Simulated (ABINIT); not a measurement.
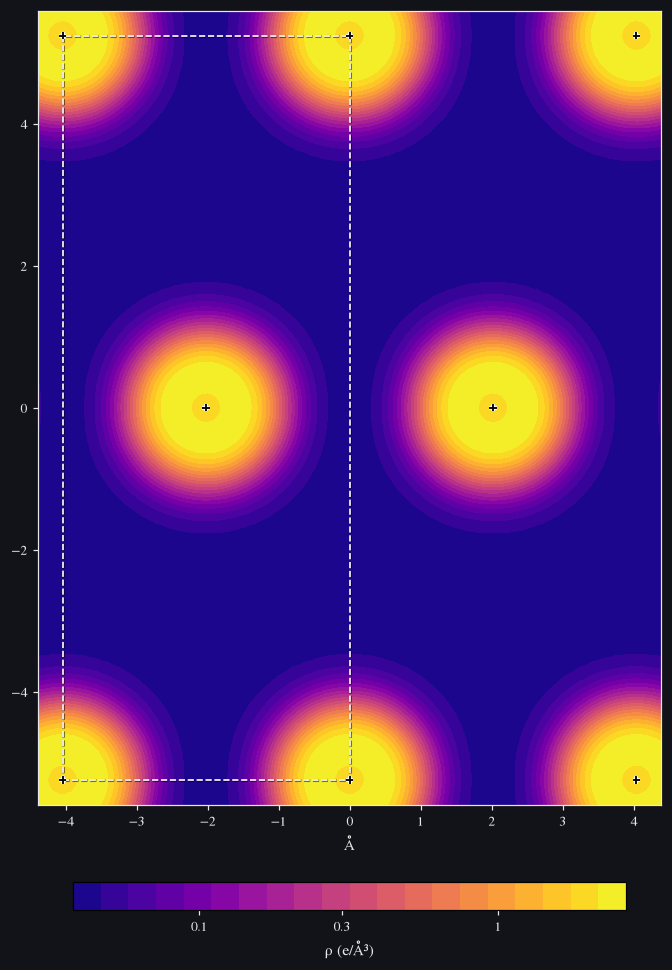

The valence electron density on a plane through atoms (crosses mark nuclei in the plane).

The calculation used ABINIT, Kohn-Sham DFT of a periodic cell, PBE, JTH PAW PBE v2.0.

Candidates:
A. ZrO2, a = 3.60 Å, b = 3.60 Å, c = 3.60 Å, α = 60.00°, β = 60.00°, γ = 60.00°. Space group P1; a structure from a database of computed crystals, not necessarily the ambient phase; not relaxed (largest force 0.5 eV/Å); computed pressure about 4 GPa in this cell.
B. Ni3Pt, a = 3.62 Å, b = 3.62 Å, c = 3.62 Å, α = 90.00°, β = 90.00°, γ = 90.00°. Space group Pm-3m; a structure from a database of computed crystals, not necessarily the ambient phase; computed pressure about 6 GPa in this cell; spin-polarised.
C. Sr, a = 7.41 Å, b = 7.41 Å, c = 4.04 Å, α = 90.00°, β = 90.00°, γ = 90.00°. Space group I4₁/amd; a structure from a database of computed crystals, not necessarily the ambient phase.

Which candidate gave the map?

Candidate C: Sr on the (110) plane of the conventional cell, which holds Sr. Sr–Sr (4.04 Å): the density is about 0.04 e/Å³ at the midpoint.

Time and hardware: 3 timed runs behind this (PBE single point; inputs of 2 to 4 atoms) needed 59 s to 7.8 min of wall time each, on one thread of Arm Neoverse V1 or Arm Neoverse V2. Launch command: `abinit run.abi > log 2>&1`. The hosts were shared with other jobs, which can slow a run.
